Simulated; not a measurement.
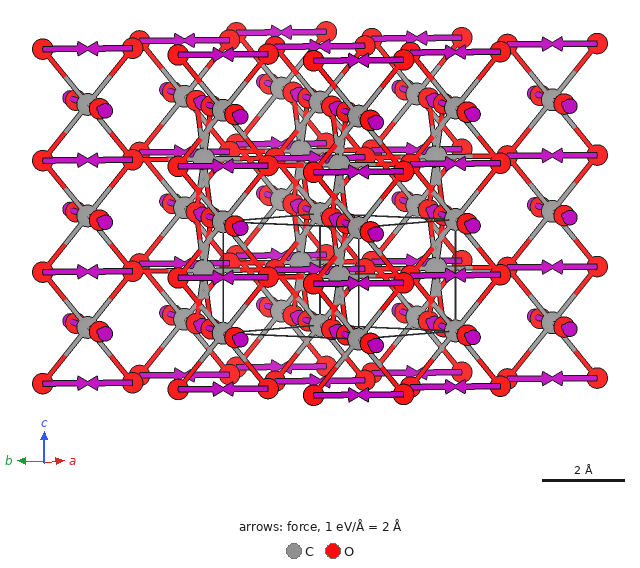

Starting geometry of solid CO$_{2}$ (a generated structure, set up in P4_2/mnm) (coarse preliminary run) with the computed forces as purple arrows. A ball-and-stick model of the cell of the calculation, repeated 2 × 2 × 2 with one cell outlined, seen from a free direction.

Case: Sn → C on all its sites, cell and atoms relaxed.

These are results of DFT PBE, scalar-relativistic, plane waves, PAW, not measurements. Set-up: plane-wave cutoff 420 eV; k-point mesh 6 × 6 × 8; occupations gaussian; smearing width 0.1 eV; no spin polarisation; cell and atoms relaxed; force threshold 0.05 eV/Å; at most 60 steps.

What follows when this structure is relaxed?

Answer. It isn't relaxed: the largest force vector, on O atoms, is 0.61 eV/Å. The atoms end up moving mostly along the starting forces (cosine between the two patterns 1.00). The energy falls by 983 meV per atom in 15 accepted moves (20 points after the start). Largest force component: 0.43 eV/Å at the start, 0.0059 eV/Å at the end. Pressure: −37.87 GPa at the start and 0.28 GPa at the end. The line search rejected the trial step at point 16 of the run, counted from 0. At 4 points the geometry stayed and the basis and grid were re-selected for the new cell (energy shift of 59.7 meV per atom at most each time). The largest moves relative to the cell, 0.46 Å, are those of O atoms. C stays in place. The drawn cell changes as follows: a = b 4.110 → 5.333 Å (+29.7 %), c 2.757 → 2.147 Å (−22.1 %); the volume changes by +31.1 %. Near-neighbour distances that change, for instance: C–O 1.782 → 2.770 Å, C–O 1.779 → 1.468 Å. Near contacts open: C–O (1.78 → 2.77 Å). Among the angles between lasting bonds that change: C–O–C 101.6° → 94.0°, O–C–O 101.6° → 94.0°, O–C–O 78.4° → 86.0°. The space group stays P4_2/mnm (No. 136). Cost: 75 s on 1 thread of Intel(R) Xeon(R) Processor @ 2.70GHz, with other jobs on the host, peak memory 0.38 GiB.
